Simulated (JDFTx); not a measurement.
## A series of single points on SiP₂

System: SiP₂ (12 atoms in the cell).
Method: Kohn-Sham DFT of a periodic cell, PBEsol, PseudoDojo-SR-PBEsol-0.4.1-standard, no spin polarisation (JDFTx 1.7.0 (patched build)).

The 7 runs differ only in the geometry, by an even scaling of the cell at fixed fractional positions. The structure derives from an entry of the Crystallography Open Database.

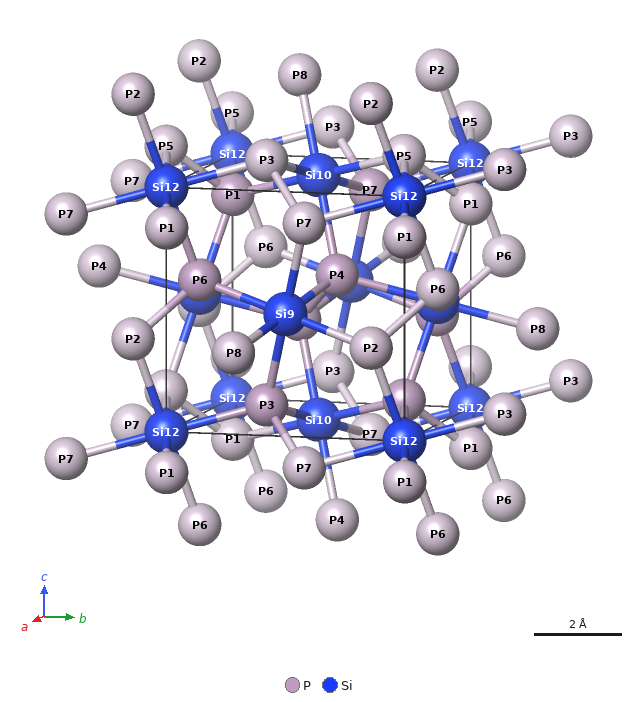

Figure 1. The structure of run 4 (ball-and-stick view of the cell of the calculation, seen slightly off an axis; neighbours outside the cell are drawn fainter; atoms are numbered from 1 in the order of the input). An atom can appear more than once, as a periodic image.

### Input of run 4
```
lattice \
   10.7355341140     0.0000000000     0.0000000000 \
    0.0000000000    10.7355341140     0.0000000000 \
    0.0000000000     0.0000000000    10.7355341140
coords-type Lattice
ion P      0.3904700000     0.1095300000     0.8904700000 1
ion P      0.1095300000     0.8904700000     0.3904700000 1
ion P      0.8904700000     0.3904700000     0.1095300000 1
ion P      0.6095300000     0.6095300000     0.6095300000 1
ion P      0.6095300000     0.8904700000     0.1095300000 1
ion P      0.8904700000     0.1095300000     0.6095300000 1
ion P      0.1095300000     0.6095300000     0.8904700000 1
ion P      0.3904700000     0.3904700000     0.3904700000 1
ion Si     0.0000000000     0.5000000000     0.5000000000 1
ion Si     0.5000000000     0.5000000000     0.0000000000 1
ion Si     0.5000000000     0.0000000000     0.5000000000 1
ion Si     0.0000000000     0.0000000000     0.0000000000 1

ion-species pseudo/P.upf
ion-species pseudo/Si.upf
elec-cutoff 22 176
elec-ex-corr gga-PBEsol
kpoint-folding 5 5 5
elec-smearing Fermi 0.0018374661
elec-n-bands 37
electronic-SCF nIterations 100 energyDiffThreshold 1e-09
electronic-minimize nIterations 30 energyDiffThreshold 1e-7
forces-output-coords Cartesian

dump-name run.$VAR
dump End Ecomponents EigStats BandEigs Kpoints Forces Stress
```

Command:
```bash
jdftx -c 1 -i SiP2.in -o SiP2.out
```

Run 2 differs from it as follows:
```diff
-   10.7355341140     0.0000000000     0.0000000000 \
-    0.0000000000    10.7355341140     0.0000000000 \
-    0.0000000000     0.0000000000    10.7355341140
+   10.5904415425     0.0000000000     0.0000000000 \
+    0.0000000000    10.5904415425     0.0000000000 \
+    0.0000000000     0.0000000000    10.5904415425
```

### Results, with one run withheld

```csv
run,volume per atom (Å³),"free energy per atom, from the lowest run given (meV)",pressure (GPa)
1,14.362,28.38,9.76
2,14.668,?,?
3,14.973,3.78,3.36
4,15.279,0.00,0.64
5,15.585,1.13,−1.79
6,15.890,6.65,−3.97
7,16.196,16.12,−5.92
```

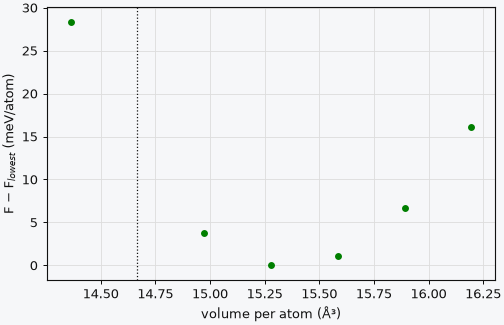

Figure 2. Free energy per atom of the runs given; the dotted line marks run 2.

Estimate the energy of run 2 from the others.

A cubic polynomial in V^(−2/3) (the Birch–Murnaghan form), fitted to the 6 runs given, misses them by under 0.01 meV per atom. With x = V^(−2/3) − 0.16183 Å⁻², it reads F = −0.15687 − 27.347 x + 5.1631e+05 x² + 8.0711e+05 x³ (meV per atom). At run 2 it gives 13.01 meV per atom, and the run itself gives 13.03. The slope of the fit gives a pressure −dF/dV of 6.39 GPa there, and the run prints 6.39 GPa. The fit has its minimum at 15.357 Å³ per atom, where V d²F/dV² gives 125 GPa. Cell shape and fractional positions are held, so this is the stiffness under even scaling; the relaxed bulk modulus wasn't computed.

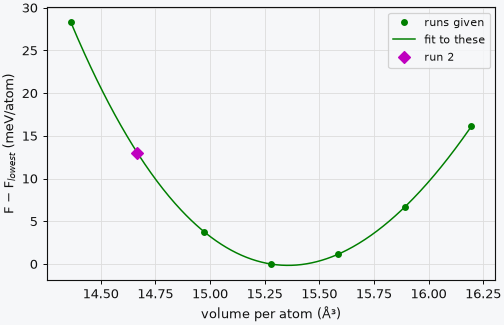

Figure 3. The fit and the withheld run.

### Some lines of the output (run 2)
```
[...]
unit cell volume = 1187.8
     Etot =      -68.8579111029693678
        F =      -68.8583111385530628
	HOMO-LUMO gap: +0.006183
	Optical gap  : +0.007939 at state 10 ( [ +0.400000 +0.400000 +0.400000 ] spin 0 )
```

Cost: 7 timed runs behind this (PBEsol equation of state; inputs of 12 atoms) took 69 to 76 s of wall time each (median 73 s), on one thread of AMD EPYC 9R45 (Zen 5). The hosts were shared with other jobs, which can slow a run.
